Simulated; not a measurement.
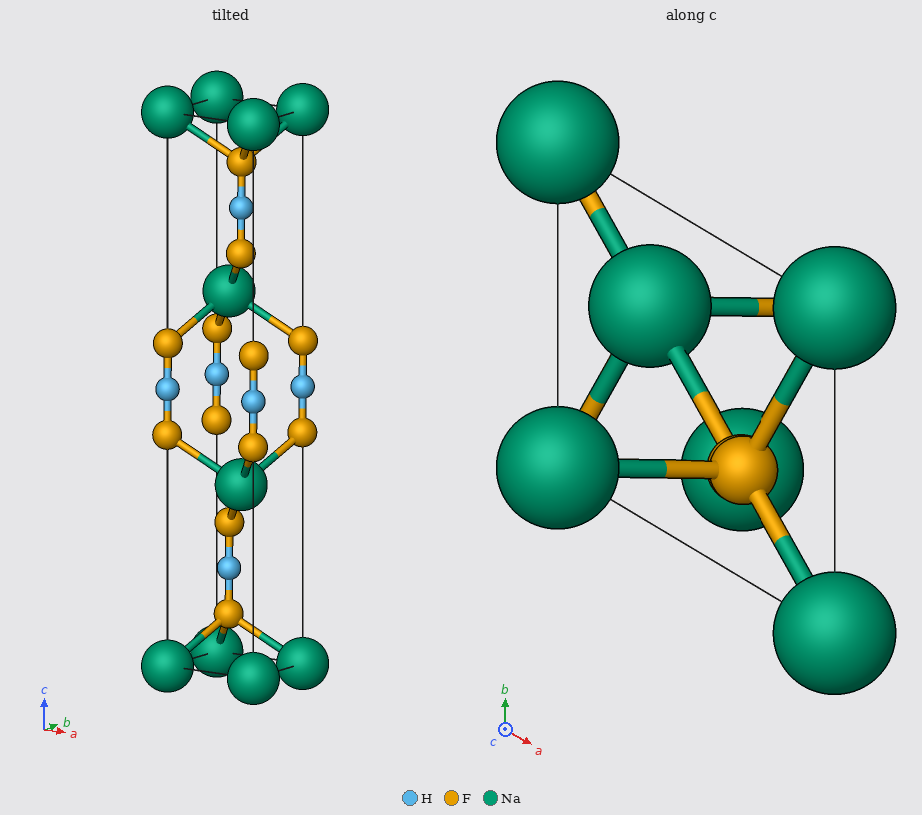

A ball-and-stick picture of a crystal structure, seen slightly off an axis and along the c axis. The drawn cell (a repeat of the simulation cell) is drawn as a box.

NaHF₂, a = 3.396 Å, b = 3.425 Å, c = 13.708 Å, α = 90.00°, β = 90.00°, γ = 120.87°. Strictly the space group is P-1 (No. 2, within 0.01 Å). It is a distorted form of a rhombohedral (trigonal R) structure, space group R-3m (No. 166) within 0.25 Å: delafossite (3R) type. It derives from a structure based on an entry of the Crystallography Open Database. The cell was then strained or its atoms displaced on purpose. It went into a calculation with the program.

This one geometry was computed with an electronic-structure code (DFT, plane waves, PAW) at three levels of theory: r2SCAN, PBE and HSE06.

Q: Which level gives the highest pressure at this volume, and what does that say about its equilibrium volume?

A: Highest: PBE (3.6 GPa), which points to the largest equilibrium volume. Lowest, with the smallest volume: r2SCAN (0.6 GPa). Levels within 0.5 GPa of each other can't be told apart.

Q: How does the band gap change with the level of theory?

A: PBE: a gap of 7.12 eV, indirect; r2SCAN: a gap of 7.86 eV, indirect; HSE06: a gap of 9.31 eV, direct.

Q: Collect the results in a table.

A:
| level | cutoff (eV) | k-mesh of the run's cell | gap (eV) | pressure (GPa) |
| --- | --- | --- | --- | --- |
| r2SCAN | 500 | 8×8×8 | 7.86 | 0.6 |
| PBE | 420 | 8×8×8 | 7.12 | 3.6 |
| HSE06 | 420 | 6×6×6 | 9.31 | 1.4 |

Gaps are taken on the k-mesh, the band path or extra points of each run.

Wall-clock times with 4 atoms in the input: PBE single point, 2.8 s; r2SCAN single point, 7.3 s; HSE06 single point, 57 s. They ran on 4 threads of Arm Neoverse V1. Launch command: `dft run input.yaml --threads 4 --pin off --max-ram 4608MiB --backend cpu --events-out ev --progress --plain --runs-dir out`. The times give a sense of scale, and aren't a controlled comparison. The hosts were shared with other jobs. The program was a development build.
